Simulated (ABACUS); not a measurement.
**Single-point calculation at one volume of an equation of state of C (part 2 of 2)**

Continued. System: C (P6₃/mmc, 4 atoms in the cell). Method: Kohn-Sham DFT of a periodic cell, PBE, PseudoDojo NC SR 0.4.1 PBE standard, no spin polarisation (ABACUS 3.10.1); cutoff 1360.57 eV, 12×12×7 k-mesh, fermi-dirac of 0.05 eV. The structure derives from an entry of the Crystallography Open Database. It belongs to a series of runs on one base structure; here: volume scaled by 1.04. The settings are looser than a standard set-up, so the numbers are not reference values.

Geometry of the input (Å; fractional positions):
```
2.5553  0.0000  0.0000
-1.2776  2.2129  0.0000
0.0000  0.0000  4.1728
C  0.6667  0.3333  0.9375
C  0.3333  0.6667  0.4375
C  0.6667  0.3333  0.5625
C  0.3333  0.6667  0.0625
```

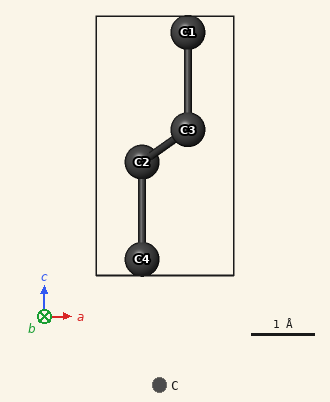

*The structure as given in the input (ball-and-stick view of the cell of the calculation, along the b axis; atoms are numbered from 1 in the order of the input).*

### What the program printed, continued
```
----------------------------------------------------------
     Energy           Rydberg                 eV
----------------------------------------------------------
 E_KohnSham     -47.8910787477       -651.5915543358
 E_Harris       -47.7697094072       -649.9402397426
 E_Fermi        1.0999728719         14.9658987028
----------------------------------------------------------

 LCAO ALGORITHM --------------- ION=   1  ELEC=   3--------------------------------

 Density error is 0.000848960818306
----------------------------------------------------------
     Energy           Rydberg                 eV
----------------------------------------------------------
 E_KohnSham     -47.8910984451       -651.5918223325
 E_Harris       -47.8855237098       -651.5159741668
 E_Fermi        1.1138165358         15.1542514131
----------------------------------------------------------

 LCAO ALGORITHM --------------- ION=   1  ELEC=   4--------------------------------

 Density error is 1.23920054214e-05
----------------------------------------------------------
     Energy           Rydberg                 eV
----------------------------------------------------------
 E_KohnSham     -47.8910984797       -651.5918228027
 E_Harris       -47.8911337145       -651.5923021974
 E_Fermi        1.1144950641         15.1634832642
----------------------------------------------------------

 LCAO ALGORITHM --------------- ION=   1  ELEC=   5--------------------------------

 Density error is 2.92144601805e-06
----------------------------------------------------------
     Energy           Rydberg                 eV
----------------------------------------------------------
 E_KohnSham     -47.8910984797       -651.5918228026
 E_Harris       -47.8910777160       -651.5915402989
 E_Fermi        1.1144890074         15.1634008592
----------------------------------------------------------

 LCAO ALGORITHM --------------- ION=   1  ELEC=   6--------------------------------

 Density error is 1.92719376527e-07
----------------------------------------------------------
     Energy           Rydberg                 eV
----------------------------------------------------------
 E_KohnSham     -47.8910984797       -651.5918228026
 E_Harris       -47.8910984715       -651.5918226912
 E_Fermi        1.1144914634         15.1634342750
----------------------------------------------------------

 LCAO ALGORITHM --------------- ION=   1  ELEC=   7--------------------------------

 Density error is 1.21908116546e-08
----------------------------------------------------------
     Energy           Rydberg                 eV
----------------------------------------------------------
 E_KohnSham     -47.8910984797       -651.5918228026
 E_KS(sigma->0) -47.8910984797       -651.5918228026
 E_Harris       -47.8910985035       -651.5918231274
 E_band         4.1832825862         56.9164795165
 E_one_elec     16.1798981590        220.1388080227
 E_Hartree      3.2765673810         44.5799862624
 E_xc           -16.9374346310       -230.4456204845
 E_Ewald        -50.4101293887       -685.8649966031
 E_entropy(-TS) 0.0000000000         0.0000000000
 E_descf        0.0000000000         0.0000000000
 E_exx          0.0000000000         0.0000000000
 E_Fermi        1.1144914395         15.1634339499
----------------------------------------------------------

 charge density convergence is achieved
 final etot is -651.5918228 eV
 EFERMI = 15.16343395 eV

 STATE ENERGY(eV) AND OCCUPATIONS    NSPIN == 1
 1/76 kpoint (Cartesian) = 0.0000 0.0000 0.0000 (685 pws)
       1       -8.44068     0.00198413
       2       -3.04829     0.00198413
       3      -0.228986     0.00198413
       4        9.20359     0.00198413
       5        9.20359     0.00198413
       6        11.9899     0.00198413
       7        12.4346     0.00198413
       8        12.4346     0.00198413
       9        18.0471    1.77893e-28
      10        18.0471    1.77893e-28
      11        18.9169    4.96037e-36
      12        21.7388    1.53122e-60

 2/76 kpoint (Cartesian) = -0.032612 0.018829 0.0000 (675 pws)
       1       -8.27264      0.0119048
       2       -2.89744      0.0119048
       3      -0.100303      0.0119048
       4        8.39905      0.0119048
       5        8.87851      0.0119048
       6        11.7156      0.0119048
       7        11.7246      0.0119048
       8        12.1334      0.0119048
       9        18.2811    9.91220e-30
      10        18.5008    1.22316e-31
      11        19.2364    4.99043e-38
      12        22.2872    1.58367e-64

 3/76 kpoint (Cartesian) = -0.065224 0.037657 0.0000 (671 pws)
       1       -7.77269      0.0119048
       2       -2.44784      0.0119048
       3       0.271651      0.0119048
       4        6.54207      0.0119048
       5        8.13789      0.0119048
       6        10.0513      0.0119048
       7        10.9794      0.0119048
       8        11.4204      0.0119048
       9        18.6689    4.24153e-33
      10        19.5554    8.45716e-41
      11        19.9189    5.89693e-44
      12        23.5747    1.03845e-75

 4/76 kpoint (Cartesian) = -0.097836 0.056486 0.0000 (659 pws)
       1       -6.95467      0.0119048
       2       -1.70946      0.0119048
       3       0.807980      0.0119048
       4        4.43545      0.0119048
       5        7.34345      0.0119048
       6        8.03778      0.0119048
       7        9.90661      0.0119048
       8        10.6222      0.0119048
       9        19.0449    2.30168e-36
      10        20.6946    1.07860e-50
      11        20.7250    5.86679e-51
      12        24.1089    2.37861e-80

 5/76 kpoint (Cartesian) = -0.13045 0.075314 0.0000 (662 pws)
       1       -5.84946      0.0119048
       2      -0.704241      0.0119048
       3       0.948295      0.0119048
       4        2.95400      0.0119048
       5        6.01759      0.0119048
       6        6.70002      0.0119048
       7        8.63737      0.0119048
       8        9.95603      0.0119048
       9        19.4332    9.74483e-40
      10        21.5926    1.70741e-58
      11        21.6093    1.22305e-58
      12        24.3960    7.63080e-83

 6/76 kpoint (Cartesian) = -0.16306 0.094143 0.0000 (660 pws)
       1       -4.54736      0.0119048
       2      -0.401113      0.0119048
       3       0.507836      0.0119048
       4        3.25371      0.0119048
       5        4.17202      0.0119048
       6        6.29317      0.0119048
       7        7.40393      0.0119048
       8        9.52748      0.0119048
       9        19.7753    1.04207e-42
      10        22.1335    3.42213e-63
      11        22.4378    7.78745e-66
      12        24.6081    1.09842e-84

[... levels at 70 further k points ...]

 correction force for each atom along direction 1 is -3.95517e-16
 correction force for each atom along direction 2 is -3.03230e-15
 correction force for each atom along direction 3 is 6.14613e-15
------------------------------------------------------------------------------------------
 TOTAL-FORCE (eV/Angstrom)
------------------------------------------------------------------------------------------
                        C1         0.0000000000         0.0000000000        -0.0951472851
                        C2         0.0000000000         0.0000000000        -0.0951472851
                        C3         0.0000000000         0.0000000000         0.0951472851
                        C4         0.0000000000         0.0000000000         0.0951472851
------------------------------------------------------------------------------------------

----------------------------------------------------------------
 TOTAL-STRESS (KBAR)
----------------------------------------------------------------
         1.1205857190         0.0000000000        -0.0000000000
         0.0000000000         1.1205857190        -0.0000000000
         0.0000000000         0.0000000000       225.6483089615
----------------------------------------------------------------
 TOTAL-PRESSURE: 75.963160 KBAR

 --------------------------------------------
 !FINAL_ETOT_IS -651.5918228025941517 eV
 --------------------------------------------
```

### Standard output
```
ABACUS v3.10.1

               Atomic-orbital Based Ab-initio Computation at UStc

 UNIFORM GRID DIM        : 32 * 32 * 54
 UNIFORM GRID DIM(BIG)   : 8 * 8 * 27
 ---------------------------------------------------------
 Self-consistent calculations for electrons
 ---------------------------------------------------------
 SPIN    KPOINTS         PROCESSORS  THREADS     NBASE
 1       76              4           4           16
 ---------------------------------------------------------
 Use Systematically Improvable Atomic bases
 ---------------------------------------------------------
 ELEMENT ORBITALS        NBASE       NATOM       XC
 C       1s1p-6au        4           4
 ---------------------------------------------------------
 Initial plane wave basis and FFT box
 ---------------------------------------------------------
 -------------------------------------------
 SELF-CONSISTENT :
 -------------------------------------------
 START CHARGE      : atomic
 ITER       ETOT/eV          EDIFF/eV         DRHO
 GE1     -6.51607763e+02   0.00000000e+00   6.5365e-02
 GE2     -6.51591554e+02   1.62087005e-02   2.2252e-02
 GE3     -6.51591822e+02  -2.67996632e-04   8.4896e-04
 GE4     -6.51591823e+02  -4.70245058e-07   1.2392e-05
 GE5     -6.51591823e+02   1.22583011e-10   2.9214e-06
 GE6     -6.51591823e+02  -4.73704064e-12   1.9272e-07
 GE7     -6.51591823e+02   3.86697195e-13   1.2191e-08
----------------------------------------------------------------
 TOTAL-STRESS (KBAR)
----------------------------------------------------------------
         1.1205857190         0.0000000000        -0.0000000000
         0.0000000000         1.1205857190        -0.0000000000
         0.0000000000         0.0000000000       225.6483089615
----------------------------------------------------------------
 TOTAL-PRESSURE: 75.963160 KBAR
```

### File mulliken.txt
```
 0
CALCULATE THE MULLIkEN ANALYSIS FOR EACH ATOM
 Total charge:	16
Decomposed Mulliken populations
0                              Zeta of C              Spin 1
s                                      0              1.1042
SUM OVER M+Zeta                                       1.1042

pz                                     0              0.9673
px                                     0              0.9615
py                                     0              0.9683
SUM OVER M                                            2.8970
SUM OVER M+Zeta                                       2.8970

SUM OVER M+Zeta+L                                     4.0012

Total Charge on atom:                  C              4.0012


1                              Zeta of C              Spin 1
s                                      0              1.1051
SUM OVER M+Zeta                                       1.1051

pz                                     0              0.9634
px                                     0              0.9613
py                                     0              0.9690
SUM OVER M                                            2.8937
SUM OVER M+Zeta                                       2.8937

SUM OVER M+Zeta+L                                     3.9988

Total Charge on atom:                  C              3.9988


2                              Zeta of C              Spin 1
s                                      0              1.1051
SUM OVER M+Zeta                                       1.1051

pz                                     0              0.9634
px                                     0              0.9613
py                                     0              0.9690
SUM OVER M                                            2.8937
SUM OVER M+Zeta                                       2.8937

SUM OVER M+Zeta+L                                     3.9988

Total Charge on atom:                  C              3.9988


3                              Zeta of C              Spin 1
s                                      0              1.1042
SUM OVER M+Zeta                                       1.1042

pz                                     0              0.9673
px                                     0              0.9615
py                                     0              0.9683
SUM OVER M                                            2.8970
SUM OVER M+Zeta                                       2.8970

SUM OVER M+Zeta+L                                     4.0012

Total Charge on atom:                  C              4.0012
```

### Summary

- outcome: converged
- space group (tolerance 0.01 Å): P6₃/mmc (194)
- electrons treated: 16
- free energy: −651.5918 eV
- Fermi energy: 15.163 eV
- gap on the k-point mesh: 5.61 eV
- pressure: 7.60 GPa
- largest force (length of the vector): 0.095 eV/Å

### Notes

Settings noted for this run: volume scaled by 1.04. The settings depart from the standard set-up of this series, which can bear on the numbers. Points of doubt noted for this run: home made orbitals.

Hardware: 4 MPI ranks of Intel Xeon Platinum 8375C (Ice Lake). The host was shared with other jobs.
